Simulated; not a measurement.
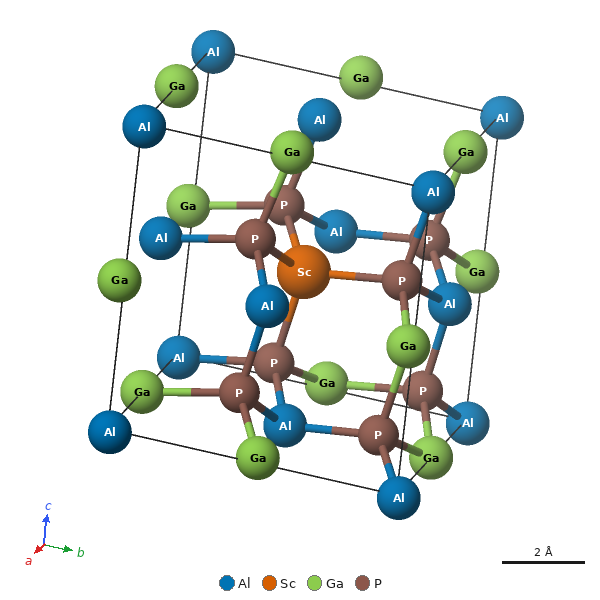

Shown here is a ball-and-stick view of the crystal, taken slightly off an axis. The parallelepiped is the supercell. The host is AlGaP$_{2}$, in a cell of 16 sites, and the cell is neutral.

Question: What imperfection does the supercell contain?

Answer: Scandium on a gallium site (a substitutional impurity). It is bonded to four P in a tetrahedral arrangement at about 2.5 Å.

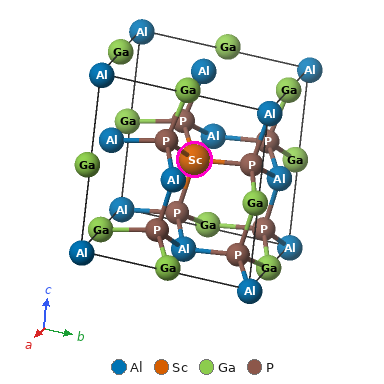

The same cell with a ring at the defect's site.

The atoms were relaxed in the host's cell with the program, DFT PBE, scalar-relativistic, plane waves, PAW.

Cost: the PBE relaxation behind this (16 atoms in its input) needed 4.8 s of wall time on 4 threads of Arm Neoverse V1, with a peak memory of 0.49 GiB. The machine was shared, and the program was a development build.
